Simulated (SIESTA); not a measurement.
**A series of single points on Pb**

System: Pb (Im-3m, 1 atom in the cell).
Method: Kohn-Sham DFT of a periodic cell, PBEsol, PseudoDojo 0.4 standard, converted to PSML, no spin polarisation (SIESTA 5.4.2).

The 7 runs differ only in the geometry, by an even scaling of the cell at fixed fractional positions. The structure derives from a Materials Project entry.

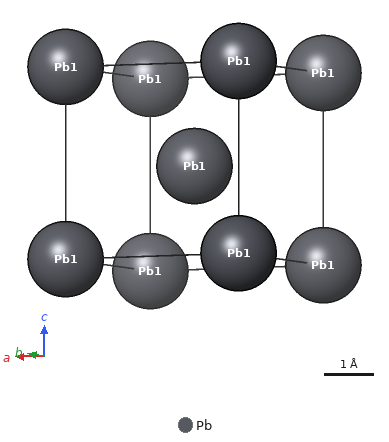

Figure 1. The structure of run 4 (spheres-only view of the cell 2 times as large as that of the calculation, set on its symmetry axes, seen at an oblique angle; atoms are numbered from 1 in the order of the input). An atom can appear more than once, as a periodic image.

## Input of run 4
```
SystemName                      Pb
SystemLabel                     Pb
NumberOfSpecies                 1
NumberOfAtoms                   1
%block ChemicalSpeciesLabel
  1  82 Pb
%endblock ChemicalSpeciesLabel

LatticeConstant                 1.0 Ang
%block LatticeVectors
    -1.9796595667     1.9796595667     1.9796595667
     1.9796595667    -1.9796595667     1.9796595667
     1.9796595667     1.9796595667    -1.9796595667
%endblock LatticeVectors
AtomicCoordinatesFormat         Fractional
%block AtomicCoordinatesAndAtomicSpecies
     0.0000000000     0.0000000000     0.0000000000  1  Pb
%endblock AtomicCoordinatesAndAtomicSpecies

%block kgrid.MonkhorstPack
    9   0   0  0.0
    0   9   0  0.0
    0   0   9  0.0
%endblock kgrid.MonkhorstPack
XC.Functional                   GGA
XC.Authors                      PBEsol
PAO.BasisSize                   DZP
PAO.EnergyShift                 0.003 Ry
Mesh.Cutoff                     500 Ry
OccupationFunction              FD
ElectronicTemperature           0.05 eV
MaxSCFIterations                120
SCF.MustConverge                false
SCF.Mixer.Method                Pulay
SCF.Mixer.Weight                0.25
SCF.Mixer.History               8
SCF.DM.Tolerance                5.0e-05
SCF.H.Tolerance                 1.0e-03 eV
WriteForces                     true
Charge.Mulliken                 end
%block PAO.Basis
  Pb 4
  n=6 0 2
    6.155 0.000
  n=6 1 2
    8.826 0.000
  n=5 2 2
    4.164 0.000
  n=6 2 1
    8.826
%endblock PAO.Basis
```

Command:
```bash
siesta < Pb.fdf > Pb.out 2>&1
```

Lattice vectors (Å) and fractional positions of run 4:
```
  -1.979660    1.979660    1.979660
   1.979660   -1.979660    1.979660
   1.979660    1.979660   -1.979660
Pb  0.000000  0.000000  0.000000
```

Run 6 differs from it as follows:
```diff
-    -1.9796595667     1.9796595667     1.9796595667
-     1.9796595667    -1.9796595667     1.9796595667
-     1.9796595667     1.9796595667    -1.9796595667
+    -2.0057107064     2.0057107064     2.0057107064
+     2.0057107064    -2.0057107064     2.0057107064
+     2.0057107064     2.0057107064    -2.0057107064
```

## Results, with one run withheld

```csv
run,volume per atom (Å³),"free energy per atom, from the lowest run given (meV)",pressure (GPa)
1,29.172,2.84,1.34
2,29.792,0.00,0.14
3,30.413,1.45,−0.83
4,31.034,6.21,−1.60
5,31.654,13.93,−2.37
6,32.275,?,?
7,32.896,36.37,−3.36
```

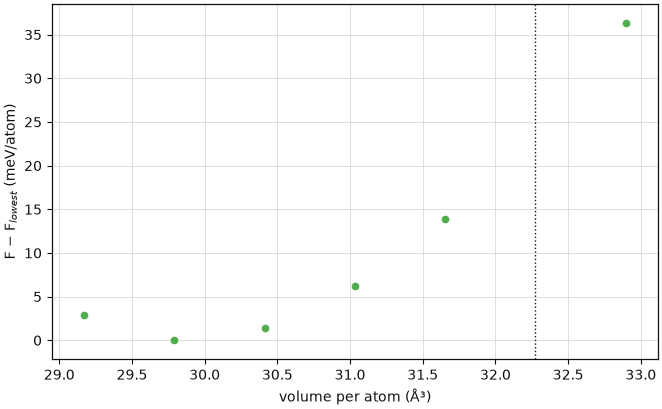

Figure 2. Free energy per atom of the runs given; the dotted line marks run 6.

Estimate the energy of run 6 from the others.

A cubic polynomial in V^(−2/3) (the Birch–Murnaghan form), fitted to the 6 runs given, misses them by at most 0.06 meV per atom. With x = V^(−2/3) − 0.10180 Å⁻², it reads F = 3.9241 − 3776.8 x + 8.8155e+05 x² + 1.424e+07 x³ (meV per atom). At run 6 it gives 24.14 meV per atom, and the run itself gives 24.28. The slope of the fit gives a pressure −dF/dV of −2.91 GPa there, and the run prints −2.90 GPa. The fit has its minimum at 29.884 Å³ per atom, where V d²F/dV² gives 49.8 GPa: the bulk modulus at this level, since symmetry fixes the shape and the positions.

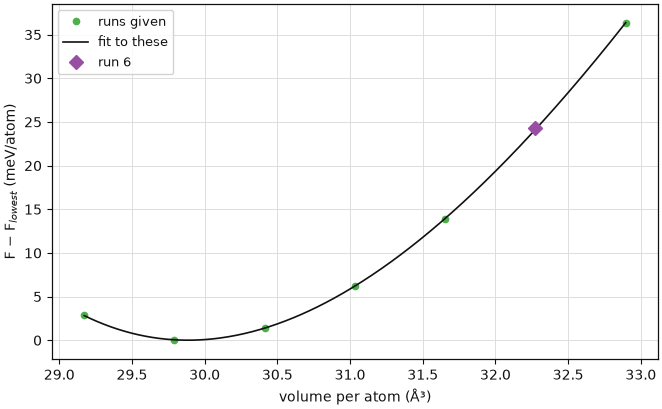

Figure 3. The fit and the withheld run.

## Some lines of the output (run 6)
```
[...]
outcell: Cell volume (Ang**3)        :     32.2749
stepf: Fermi-Dirac step function
siesta: Etot    =     -1911.725989
siesta: FreeEng =     -1911.732281
        iscf     Eharris(eV)        E_KS(eV)     FreeEng(eV)     dDmax    Ef(eV) dHmax(eV)
siesta: E_KS(eV) =            -1911.7757
siesta: E_KS - E_eggbox =     -1911.7757
siesta: Etot    =     -1911.775669
siesta: FreeEng =     -1911.783341
siesta:         Fermi =      -4.140658
siesta: Cell volume =         32.274897 Ang**3
    Orbital volume contribution        =           1.546202 eV
```

Notes: Points of doubt noted for this run: mulliken charges mean little with such far-reaching orbitals. Spin–orbit coupling is left out, which matters for Pb. With a small basis of atomic orbitals these values can differ much from converged plane-wave results.

Cost: 7 timed runs behind this (PBEsol single point) needed 18 to 21 s of wall time each (median 20 s), on one thread of Arm Neoverse V1. The hosts were shared with other jobs, which can slow a run.
